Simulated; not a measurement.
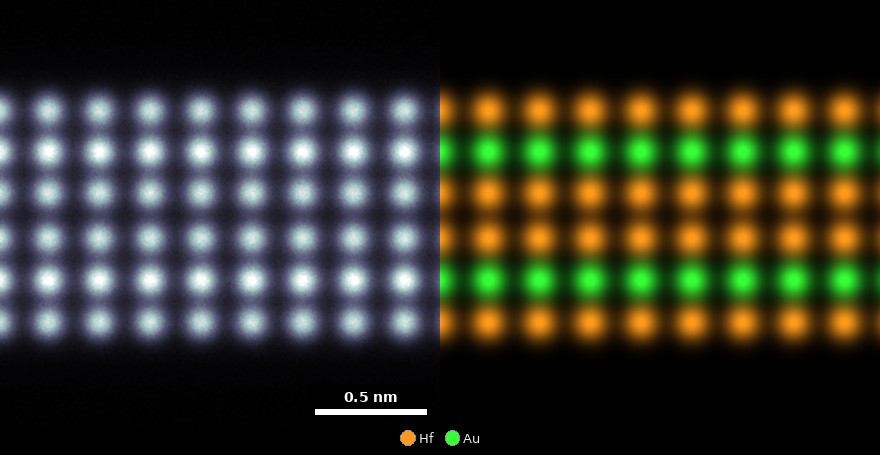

Cross-section of a slab, seen along a direction in its plane, the normal pointing up. Simulated incoherent Z contrast: every atom adds Z^1.6 spread by a probe of 1.20 Å full width; channelling and multiple scattering are left out. The probe carries 25 % of its weight in a tail 2.5 times as wide. Shot noise was added. Atomic positions: coordinates from a relaxation in a fixed cell under constraints with the program, DFT PBE, scalar-relativistic, plane waves, PAW. The right panel is a simulated map of the elements in the same area (atoms counted along the beam, one colour per element).

Q: How many atomic planes does the slab have, and what do they hold from top to bottom?

A: 6 planes (atoms within 0.35 Å in height count as one plane):

| plane | content | depth below the top plane (Å) |
| --- | --- | --- |
| 1 | Hf | 0.0 |
| 2 | Au | 1.9 |
| 3 | Hf | 3.7 |
| 4 | Hf | 5.8 |
| 5 | Au | 7.7 |
| 6 | Hf | 9.6 |

Q: How thick is it, and how does it end on either side?

A: The outermost planes are 9.6 Å apart. The upper face ends in Hf and the lower in Hf, so the sequence of planes is the same from both sides.

The model is a (001) slab of Hf2Au (I4/mmm).

Cost: a run of the PBE relaxation behind this (6 atoms in its input) took 1.9 min of wall time on one thread (processor not recorded). The program was a development build.
